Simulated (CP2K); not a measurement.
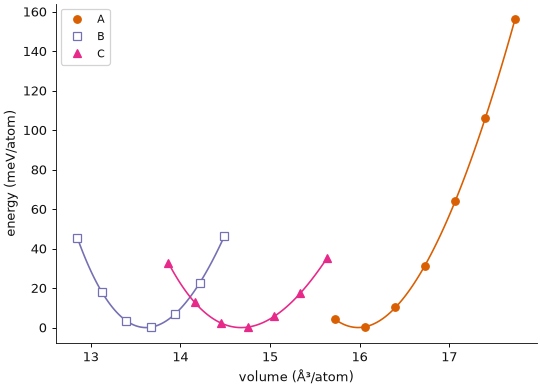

Plotted: energy against volume, with one curve for each element, for Pd, Rh and W (all in space group Fm-3m (No. 225)). The labels are replaced by letters.

Calculation (CP2K 2026.2): DFT in Gaussian orbitals with a plane-wave density, no spin polarisation; energies at scaled volumes of the given cell, shape and fractions fixed, counted from the fit's minimum, third-order Birch-Murnaghan fit. Level: PBEsol.

| setting | value |
| --- | --- |
| occupations | Fermi–Dirac |
| smearing width | 0.05 eV |
| potentials | GTH PBE with UZH TZVP basis |

### Which letter stands for which compound?

A: W; B: Rh; C: Pd.

Cost: 3 timed runs behind this (PBEsol equation of state) took 16 to 18 min of wall time each, on one thread of AMD EPYC 7R43 (Zen 3) or Intel Xeon Platinum 8488C (Sapphire Rapids). The hosts were shared, so the times are rough.
